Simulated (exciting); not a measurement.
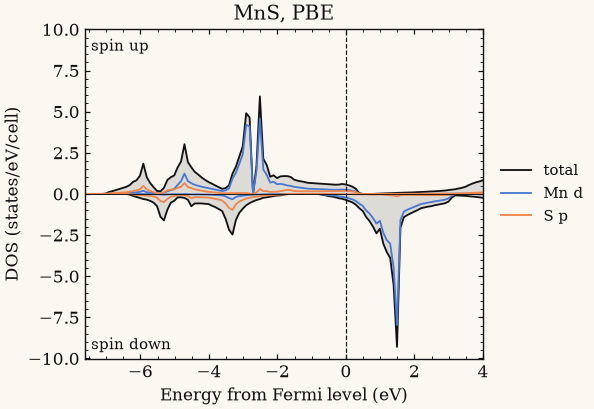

Density of states. Energies are counted from the Fermi level. The partial curves are projected inside the muffin-tin spheres; the rest of the total lies in parts that aren't drawn and between the spheres. Spin-down states are drawn negative.

The material is rocksalt MnS, space group Fm-3m (No. 225), 2 atoms in the primitive cell; cubic a = 5.209 Å.

Computed with exciting: PBE, all-electron LAPW+lo, shipped species files, valence relativity iora*, collinear spin, ferromagnetic start, no spin-orbit coupling, 9×9×9 k mesh, Fermi-Dirac smearing of 0.05 eV.

What is the density of states at the Fermi level?

Answer. It is a metal. The density of states at the Fermi level is about 0.92 per eV and cell (mean within 0.25 eV), or 0.46 per atom.

How spin-polarised are the states at the Fermi level?

Answer. At the Fermi level spin up gives about 0.54 and spin down about 0.37 states per eV, a polarisation (up − down)/(up + down) of about 0.2.

Which states dominate at the Fermi level?

Answer. By projected weight, the states within 0.3 eV of the Fermi level are Mn d (72 %) and S p (25 %).

The run ends ferromagnetic, with 4.71 μB a cell. A cell with one magnetic atom can't hold antiferromagnetic order, which such compounds often take. Semilocal functionals can close the gap of such a compound with an open d shell, so a metal here doesn't prove that the real material is one.

Run time: the PBE band structure behind this (2 atoms in its input) needed 3 min (wall time) on one thread of Arm Neoverse V2. The command was `OMP_NUM_THREADS=1 exciting_smp`. The host was shared with other jobs.
